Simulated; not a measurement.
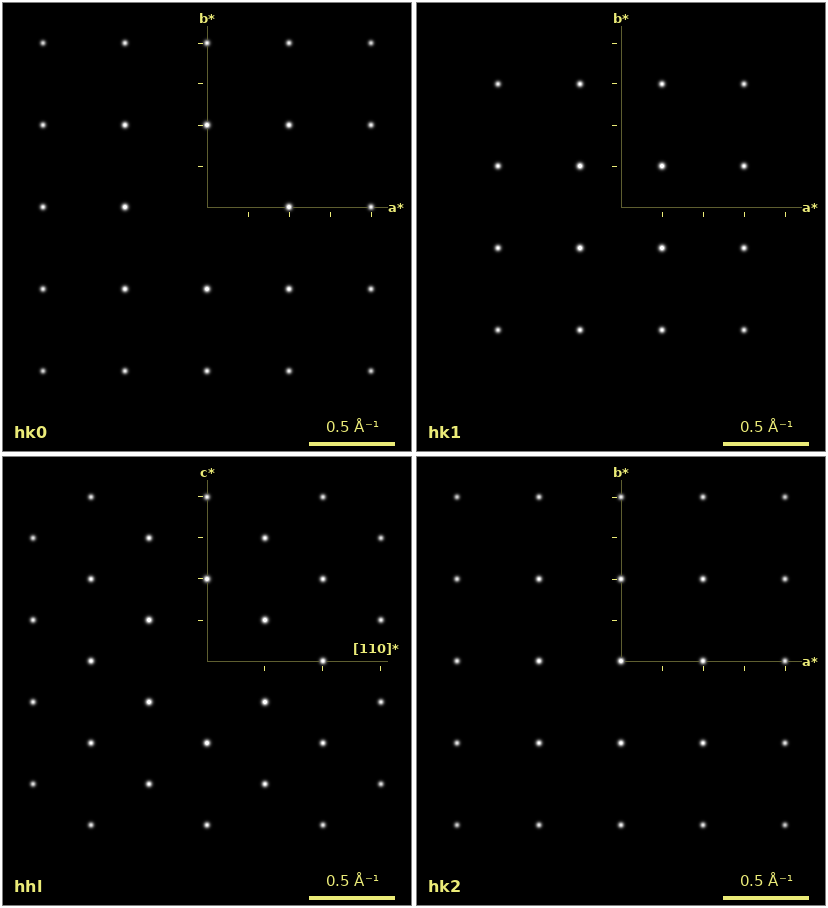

Simulated precession-type sections (X-rays; kinematic intensities, B = 0.5 Å²). The ticks mark integer indices of the conventional cell.

**What cell do the layers give?**

a* = 0.243, b* = 0.243, c* = 0.243 Å⁻¹; the cell is cubic with a = 4.12 Å.

**List the systematic absences.**

Reflections are present only under these conditions. hkl: h + k = 2n, h + l = 2n; hk0: h = 2n, k = 2n; hhl: h + l = 2n; h00: h = 2n. The lattice is face-centred (F).

**Which space groups fit?**

The intensities have Laue symmetry m-3m (the hk0 layer shows 4mm, hk1 shows 4mm). With these conditions the candidates are F432 (No. 209), F-43m (No. 216), Fm-3m (No. 225). Diffraction geometry alone does not choose among them; the structure has Fm-3m. The compound is Au. Structure: the end point of a relaxation with the program, DFT, r2SCAN, plane waves (500 eV) with PAW, scalar-relativistic.

Cost: the r2SCAN relaxation behind this needed 26 s on one thread (processor not recorded). The program was a development build.
